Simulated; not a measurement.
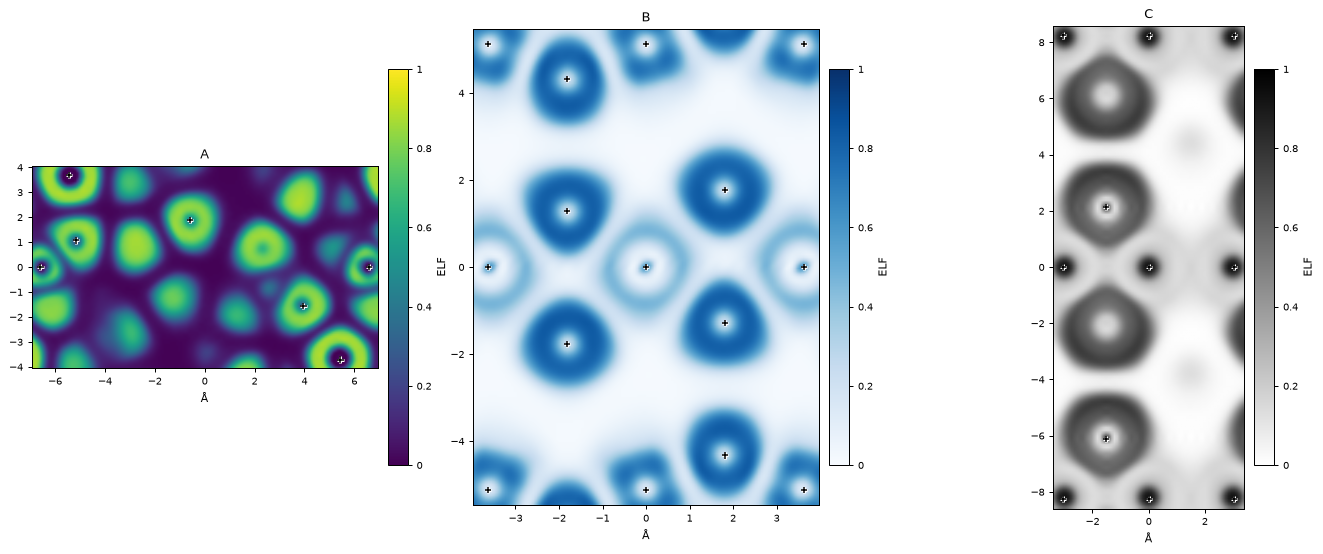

The ELF of 3 systems, each on a plane through atoms (crosses mark nuclei in the plane).

These are results of DFT PBEsol, scalar-relativistic, plane waves, PAW, not measurements.

System 1: Bi$_{2}$Ru$_{2}$O$_{7}$, the (11̄0) plane of the calculation cell. Space group Fd-3m; a structure from a database of computed crystals, not necessarily the ambient phase; computed without spin polarisation.

```cif
data_structure
_symmetry_space_group_name_H-M 'P 1'
_symmetry_Int_Tables_number 1
_cell_length_a 7.2473
_cell_length_b 7.2473
_cell_length_c 7.2473
_cell_angle_alpha 60.000
_cell_angle_beta 60.000
_cell_angle_gamma 60.000
_cell_volume 269.16
loop_
_atom_site_label
_atom_site_type_symbol
_atom_site_fract_x
_atom_site_fract_y
_atom_site_fract_z
_atom_site_occupancy
Bi1 Bi 0.62500 0.62500 0.12500 1
Bi2 Bi 0.62500 0.12500 0.62500 1
Bi3 Bi 0.12500 0.62500 0.62500 1
Bi4 Bi 0.62500 0.62500 0.62500 1
Ru1 Ru 0.12500 0.12500 0.62500 1
Ru2 Ru 0.12500 0.62500 0.12500 1
Ru3 Ru 0.62500 0.12500 0.12500 1
Ru4 Ru 0.12500 0.12500 0.12500 1
O1 O 0.75000 0.75000 0.75000 1
O2 O 0.50000 0.50000 0.50000 1
O3 O 0.04727 0.45273 0.04727 1
O4 O 0.79727 0.20273 0.79727 1
O5 O 0.04727 0.04727 0.45273 1
O6 O 0.45273 0.04727 0.04727 1
O7 O 0.04727 0.45273 0.45273 1
O8 O 0.45273 0.45273 0.04727 1
O9 O 0.45273 0.04727 0.45273 1
O10 O 0.20273 0.79727 0.79727 1
O11 O 0.79727 0.20273 0.20273 1
O12 O 0.20273 0.79727 0.20273 1
O13 O 0.79727 0.79727 0.20273 1
O14 O 0.20273 0.20273 0.79727 1
```

System 2: BaWO$_{4}$, the (111) plane of the conventional cell. Space group I4₁/a; a structure from a database of computed crystals, not necessarily the ambient phase; computed pressure about 7 GPa in this cell.

```
Ba W O
1.0
     5.48467    0.00000    0.00000
     0.00000    5.48467    0.00000
     0.00000    0.00000   11.97072
Ba W O
4 4 16
Direct
  0.50000 0.00000 0.25000
  0.00000 0.50000 0.75000
  0.00000 0.00000 0.50000
  0.50000 0.50000 0.00000
  0.00000 0.50000 0.25000
  0.50000 0.00000 0.75000
  0.00000 0.00000 0.00000
  0.50000 0.50000 0.50000
  0.14449 0.22661 0.91651
  0.64449 0.72661 0.41651
  0.35551 0.27339 0.41651
  0.85551 0.77339 0.91651
  0.14449 0.72661 0.33349
  0.64449 0.22661 0.83349
  0.22661 0.35551 0.16651
  0.72661 0.85551 0.66651
  0.77339 0.14449 0.08349
  0.27339 0.64449 0.58349
  0.22661 0.85551 0.08349
  0.72661 0.35551 0.58349
  0.27339 0.14449 0.66651
  0.77339 0.64449 0.16651
  0.85551 0.27339 0.33349
  0.35551 0.77339 0.83349
```

System 3: CsCu$_{2}$I$_{3}$, the (110) plane of the conventional cell. Space group Cmcm; computed without spin polarisation.

```cif
data_structure
_symmetry_space_group_name_H-M 'P 1'
_symmetry_Int_Tables_number 1
_cell_length_a 10.0559
_cell_length_b 13.0663
_cell_length_c 6.0917
_cell_angle_alpha 90.000
_cell_angle_beta 90.000
_cell_angle_gamma 90.000
_cell_volume 800.41
loop_
_atom_site_label
_atom_site_type_symbol
_atom_site_fract_x
_atom_site_fract_y
_atom_site_fract_z
_atom_site_occupancy
Cs1 Cs 0.00000 0.66231 0.25000 1
Cs2 Cs 0.50000 0.16231 0.25000 1
Cs3 Cs 0.00000 0.33769 0.75000 1
Cs4 Cs 0.50000 0.83769 0.75000 1
Cu1 Cu 0.37045 0.50000 0.00000 1
Cu2 Cu 0.87045 0.00000 0.00000 1
Cu3 Cu 0.12955 0.00000 0.50000 1
Cu4 Cu 0.62955 0.50000 0.50000 1
Cu5 Cu 0.12955 0.00000 0.00000 1
Cu6 Cu 0.62955 0.50000 0.00000 1
Cu7 Cu 0.37045 0.50000 0.50000 1
Cu8 Cu 0.87045 0.00000 0.50000 1
I1 I 0.00000 0.12910 0.25000 1
I2 I 0.50000 0.62910 0.25000 1
I3 I 0.00000 0.87090 0.75000 1
I4 I 0.50000 0.37090 0.75000 1
I5 I 0.22280 0.38440 0.25000 1
I6 I 0.72280 0.88440 0.25000 1
I7 I 0.27720 0.11560 0.75000 1
I8 I 0.77720 0.61560 0.75000 1
I9 I 0.22280 0.61560 0.75000 1
I10 I 0.72280 0.11560 0.75000 1
I11 I 0.27720 0.88440 0.25000 1
I12 I 0.77720 0.38440 0.25000 1
```

### Match each panel to its system.

Panel A is system 2, BaWO$_{4}$: the plane holds Ba, W and O. W–O (1.78 Å): the ELF peaks at about 0.75 in the valence shell of O, 0.5 Å from its nucleus, and drops to about 0.30 between the two atoms. Panel B is system 1, Bi$_{2}$Ru$_{2}$O$_{7}$: the plane holds Bi, Ru and O. Ru–O (1.98 Å): the ELF peaks at about 0.85 in the valence shell of O, 0.6 Å from its nucleus, and is about 0.20 at the midpoint; no localised pair shows between them. Panel C is system 3, CsCu$_{2}$I$_{3}$: the plane holds Cu and I. Cu–I (2.62 Å): the ELF is about 0.50 at the midpoint.

Cost: 3 timed runs behind this (PBEsol cell relaxation; inputs of 12 to 22 atoms) took 53 to 75 s of wall time each, on 4 to 8 threads of various AMD EPYC, Arm Neoverse and Intel Xeon processors. Launch command of the longest: `dft run input.yaml --threads 8 --pin off --max-ram 22528MiB --backend cpu --events-out ev --progress --plain --runs-dir out`. The hosts were shared with other jobs. The program was a development build.
